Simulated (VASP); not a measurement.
System: rutile-type SiO₂, space group P4_2/mnm (No. 136), 6 atoms in the cell.

Space group P4_2/mnm (No. 136). a = 4.232 Å, b = 4.232 Å, c = 2.693 Å, α = 90.00°, β = 90.00°, γ = 90.00°
```tsv
atom	site	symmetry	x	y	z
Si	2a	m.mm	0.5000	0.5000	0.5000
O	4f	m.2m	0.6932	0.6932	0.0000
```

VASP 6.6.1; PBE, VASP PAW PBE potentials, release 64 (Si, O), no spin polarisation, no spin-orbit coupling, 6×6×9 k mesh, 520 eV cutoff, Gaussian smearing of 0.02 eV.

What will the band structure look like? The path is Γ–X–M–Γ–Z–R–A–Z|X–R|M–A.

An insulator. The gap along this path is 5.03 eV and direct: both edges lie at Γ. The top valence level at Γ is a single band, not degenerate (spin aside). The direct gaps are 8.34 eV at X, 8.28 eV at A and 5.03 eV at Γ.

LDA, GGA and most meta-GGA functionals understate gaps. The usual form of SiO2 is α-quartz. The cell was derived from a database entry in an earlier step, so it needn't be the measured one.

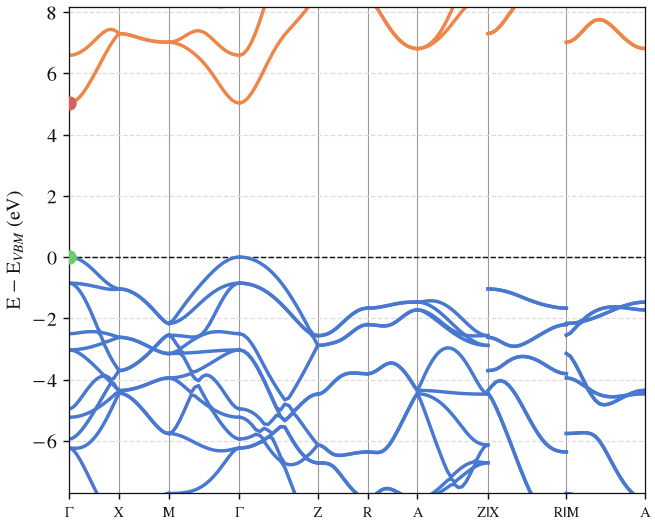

Band structure. Energies are counted from the top of the valence band.

The PBE band structure behind this (6 atoms in its input) took 34 s of wall time on 2 MPI ranks of Intel Xeon Platinum 8375C (Ice Lake). Launch command: `mpirun -np 2 vasp_std > vasp.out`. The host was shared with other jobs, which can slow a run.
